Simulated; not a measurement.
# TaN: one change and its effect

System: TaN (2 atoms in the cell).
Method of run 1: Kohn-Sham DFT of a periodic cell, PBE, built-in PAW, no spin polarisation.

The structure derives from a Materials Project entry. Text and figures count atoms from 1; the logs count them from 0 in places.

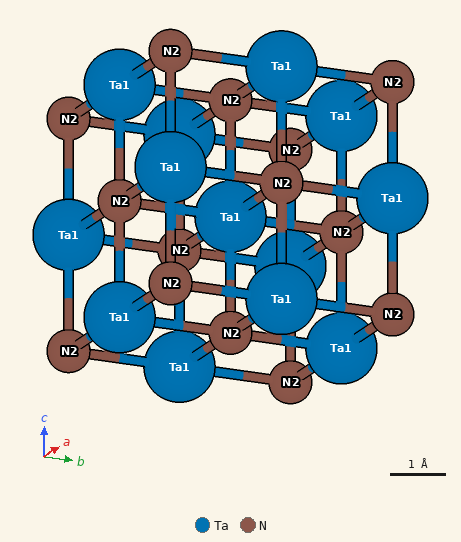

Figure 1. The structure as given in the input (ball-and-stick view of the cell 4 times as large as that of the calculation, set on its symmetry axes, seen at an oblique angle; atoms are numbered from 1 in the order of the input).

Input file, run 1:
```yaml
crystal:
  lattice:
    - [0.0, 2.22596795, 2.22596795]
    - [2.22596795, 0.0, 2.22596795]
    - [2.22596795, 2.22596795, 0.0]
  atoms:
    - { symbol: Ta, position: [0.5, 0.5, 0.5] }
    - { symbol: "N", position: [0.0, 0.0, 0.0] }
hamiltonian:
  xc: pbe
  pseudopotentials: { kind: paw }
kpoints:
  mp_grid: { grid: [10, 10, 10] }
scf:
  occupations: { method: fermi_dirac, width: 0.05 }
output:
  forces: true
  stress: true
  eigenvalues: true
```

Command:
```bash
dft run input.yaml --threads 2 --pin off --max-ram 5632MiB --backend cpu --events-out ev --progress --plain --runs-dir out
```

Hardware: 2 threads of Arm Neoverse V1, 112 GiB of memory available, shared host.

Output, shortened to warnings, some set-up lines, iterations and results (run 1):
```
Basis set: ecut = 420 eV, 411 PW (Γ), exchange–correlation on 48×48×48 points (8 copies of the dense FFT grid, shifted against one another)
Symmetry: 48 space group operations
k-points: 47 of 1000
Initial density: superposition of atomic densities (neutral atoms: chi_scale 0, normalization atom), corrected by the library's trained network
[...]
SCF iter   1: F=—  HF=-10317.920918 eV  |F-HF|=—  |Δ(HF+E_count)|=         —  Δρ=1.75e-3  dr2=3.01e-4  ethr=1.77e-3  ⟨swp⟩=6.0  Hψ=7240  notcnv=0  defer=7
SCF iter   2: F=—  HF=-10317.920552 eV  |F-HF|=—  |Δ(HF+E_count)|=   3.66e-4  Δρ=1.00e-3  dr2=1.04e-4  ethr=1.67e-6  ⟨swp⟩=2.3  Hψ=1512  notcnv=0  defer=14
SCF iter   3: F=—  HF=-10317.920644 eV  |F-HF|=—  |Δ(HF+E_count)|=   9.15e-5  Δρ=1.78e-4  dr2=3.37e-6  ethr=5.80e-7  ⟨swp⟩=2.2  Hψ=897  notcnv=0  defer=14
SCF iter   4: F=—  HF=-10317.920642 eV  |F-HF|=—  |Δ(HF+E_count)|=   1.33e-6  Δρ=5.78e-5  dr2=3.03e-7  ethr=1.87e-8  ⟨swp⟩=2.5  Hψ=1135  notcnv=0  defer=14
SCF iter   5: F=-10317.920642 eV  HF=-10317.920642 eV  |F-HF|=2.63e-9  |Δ(HF+E_count)|=   6.57e-8  Δρ=7.33e-6  dr2=2.92e-9  ethr=1.68e-9  ⟨swp⟩=2.1  Hψ=920  notcnv=0  defer=14
SCF iter   6: F=-10317.920642 eV  HF=-10317.920642 eV  |F-HF|=3.82e-11  |Δ(HF+E_count)|=   3.59e-9  Δρ=8.79e-7  dr2=5.83e-11  ethr=1.62e-11  ⟨swp⟩=4.4  Hψ=2901  notcnv=0
SCF 1 converged in 6 iterations: F = -10317.920642 eV  dr2 = 5.83e-11
SCF converged after 6 iterations
Free energy (F): -10317.920642 eV
Harris-Foulkes:  -10317.920642 eV  (|F-HF|=3.82e-11)
Internal energy: -10317.914659 eV  (E = F + TS)
E sigma→0 (E₀):  -10317.917651 eV
Entropy (-TS):   -0.005983 eV (-2.992 meV/atom)
Fermi energy:    20.886427 eV
--- Per-component energies (eV) ---
  E_band       = -58.023327
  E_kinetic    = 498.630222
  E_local      = -607.980065  (includes V_loc(G=0)·N_el)
  E_nonlocal   = 59.479956
  E_hartree    = 202.911351
  E_xc         = -279.433609
  E_vxc        = -281.726294  (∫ρ·V_xc dr)
  E_paw        = -8523.946488  (= ΣΔE_a)
  E_vpaw       = -132.249961  (= ΣTr[D̂ρ^β])
  E_aug_tail   = 0.000218  (compensation charges beyond the density's cutoff)
  E_ewald      = -1667.576244
  E_smearing   = -0.005983  (= −TS)
  E_closure    = 0.000000  (closes the sum)
  Σ components = -10317.920642   (vs F -10317.920642, Δ=0.00e0)
--- Forces (eV/Å), atoms counted from 1 ---
  atom   1  Ta     0.00000000    -0.00000000    -0.00000000
  atom   2  N     -0.00000000     0.00000000    -0.00000000
  max |Σ_I F_I| component: 2.80e-29 eV/Å
--- Stress (GPa, compression-positive) ---
       -7.472818      -0.000000      -0.000000
       -0.000000      -7.472818       0.000000
        0.000000       0.000000      -7.472818
  P = ⅓ Tr σ = -7.4728 GPa (-74.728 kbar)
```

For run 2 the input was changed thus:
```diff
-  xc: pbe
+  xc: r2scan
```

What does this change do to the results?

The total energies belong to different methods, so their difference says nothing on which is more stable or more accurate. The pressure goes from −7.47 to −12.31 GPa. The functional changes from PBE to r2SCAN. The SCF takes 8 iterations against 6. The default cutoff goes from 420 to 500 eV with the change. The plane waves at Γ go from 411 to 537.

Output, shortened to warnings, some set-up lines, iterations and results (run 2):
```
Basis set: ecut = 500 eV, 537 PW (Γ), exchange–correlation on 96×96×96 points (64 copies of the dense FFT grid, shifted against one another)
Symmetry: 48 space group operations
k-points: 47 of 1000
Initial density: superposition of atomic densities (neutral atoms: chi_scale 0, normalization atom), corrected by the library's trained network
[...]
SCF iter   1: F=—  HF=-10330.972445 eV  |F-HF|=—  |Δ(HF+E_count)|=         —  Δρ=7.59e-3  dr2=5.84e-3  dr2_τ=1.20e-1  ethr=1.77e-3  ⟨swp⟩=6.0  Hψ=7633  notcnv=0  defer=11
SCF iter   2: F=—  HF=-10331.036318 eV  |F-HF|=—  |Δ(HF+E_count)|=   6.39e-2  Δρ=5.11e-3  dr2=2.03e-3  dr2_τ=2.96e-4  ethr=3.25e-5  ⟨swp⟩=2.0  Hψ=1821  notcnv=0  defer=97
SCF iter   3: F=—  HF=-10331.037417 eV  |F-HF|=—  |Δ(HF+E_count)|=   1.10e-3  Δρ=8.07e-4  dr2=1.25e-4  dr2_τ=8.03e-5  ethr=1.13e-5  ⟨swp⟩=2.9  Hψ=1256  notcnv=0  defer=97
SCF iter   4: F=—  HF=-10331.037395 eV  |F-HF|=—  |Δ(HF+E_count)|=   2.17e-5  Δρ=4.46e-4  dr2=5.08e-5  dr2_τ=2.92e-6  ethr=6.96e-7  ⟨swp⟩=2.1  Hψ=1069  notcnv=0  defer=97
SCF iter   5: F=—  HF=-10331.037401 eV  |F-HF|=—  |Δ(HF+E_count)|=   5.39e-6  Δρ=5.08e-4  dr2=6.55e-5  dr2_τ=5.59e-6  ethr=2.82e-7  ⟨swp⟩=2.0  Hψ=944  notcnv=0  defer=97
SCF iter   6: F=—  HF=-10331.037390 eV  |F-HF|=—  |Δ(HF+E_count)|=   1.09e-5  Δρ=1.81e-4  dr2=8.40e-6  dr2_τ=1.03e-7  ethr=2.82e-7  ⟨swp⟩=1.8  Hψ=849  notcnv=0  defer=97
SCF iter   7: F=—  HF=-10331.037388 eV  |F-HF|=—  |Δ(HF+E_count)|=   1.57e-6  Δρ=3.60e-5  dr2=3.32e-7  dr2_τ=4.93e-9  ethr=4.66e-8  ⟨swp⟩=2.0  Hψ=871  notcnv=0  defer=97
SCF iter   8: F=-10331.037388 eV  HF=-10331.037388 eV  |F-HF|=7.09e-11  |Δ(HF+E_count)|=   6.12e-8  Δρ=1.93e-6  dr2=6.07e-10  dr2_τ=2.56e-10  ethr=5.56e-10  ⟨swp⟩=8.3  …
SCF 1 converged in 8 iterations: F = -10331.037388 eV  dr2 = 6.07e-10
SCF converged after 8 iterations
Free energy (F): -10331.037388 eV
Harris-Foulkes:  -10331.037388 eV  (|F-HF|=7.09e-11)
Internal energy: -10331.031569 eV  (E = F + TS)
E sigma→0 (E₀):  -10331.034479 eV
Entropy (-TS):   -0.005819 eV (-2.909 meV/atom)
Fermi energy:    20.946062 eV
--- Per-component energies (eV) ---
  E_band       = -73.797415
  E_kinetic    = 500.254162
  E_local      = -609.036119  (includes V_loc(G=0)·N_el)
  E_nonlocal   = 59.126312
  E_hartree    = 203.800480
  E_xc         = -264.981028
  E_vxc        = -307.552310  (∫ρ·V_xc dr)
  E_paw        = -8551.833361  (= ΣΔE_a)
  E_vpaw       = -140.101936  (= ΣTr[D̂ρ^β])
  E_aug_tail   = 0.000073  (compensation charges beyond the density's cutoff)
  E_vtau       = 15.911284  (kinetic-family band-sum trace: ∫τ·v_τ [+ j·A + Jᵃ·Aᵃ] dr)
  E_ewald      = -1667.576244
  E_core_change = -0.785845  (= ΣΔE_core)
  E_smearing   = -0.005819  (= −TS)
  E_closure    = 0.000000  (closes the sum)
  Σ components = -10331.037388   (vs F -10331.037388, Δ=0.00e0)
--- Forces (eV/Å), atoms counted from 1 ---
  atom   1  Ta     0.00000000    -0.00000000    -0.00000000
  atom   2  N     -0.00000000     0.00000000     0.00000000
  max |Σ_I F_I| component: 2.89e-29 eV/Å
--- Stress (GPa, compression-positive) ---
      -12.314035       0.000000      -0.000000
        0.000000     -12.314035       0.000000
        0.000000       0.000000     -12.314035
  P = ⅓ Tr σ = -12.3140 GPa (-123.140 kbar)
```

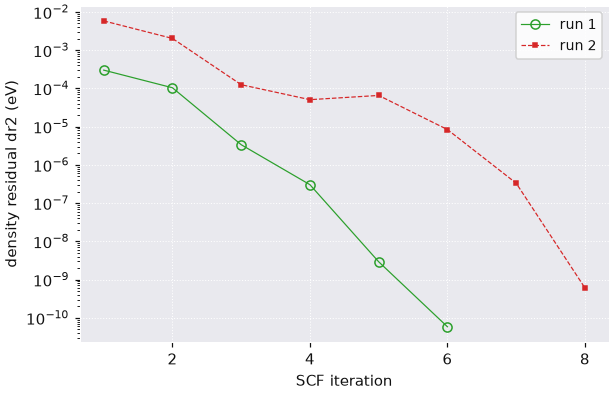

Figure 2. Convergence of the two runs: density residual dr2 against the SCF iteration. Run 1 takes 6 iterations in all, and run 2 takes 8.

The two runs side by side:

| quantity | run 1 | run 2 |
| --- | --- | --- |
| outcome | converged | converged |
| free energy per atom (eV) | −5158.9603 | −5165.5187 |
| energy per atom, smearing taken to zero (eV) | −5158.9588 | −5165.5172 |
| gap on the mesh (eV) | 0.00 | 0.00 |
| pressure (GPa) | −7.47 | −12.31 |
| largest force (eV/Å) | 0.000 | 0.000 |
| SCF iterations | 6 | 8 |
| irreducible k-points | 47 | 47 |
| plane waves at Γ | 411 | 537 |
| wall time (shared host) | 0.89 s | 1.9 s |

For both runs: Spin–orbit coupling is left out, which matters for Ta. For run 1: The cell is under a tension of 7.5 GPa at this level, so it is not at its volume of zero pressure. For run 2: The cell is under a tension of 12.3 GPa at this level, so it is not at its volume of zero pressure.
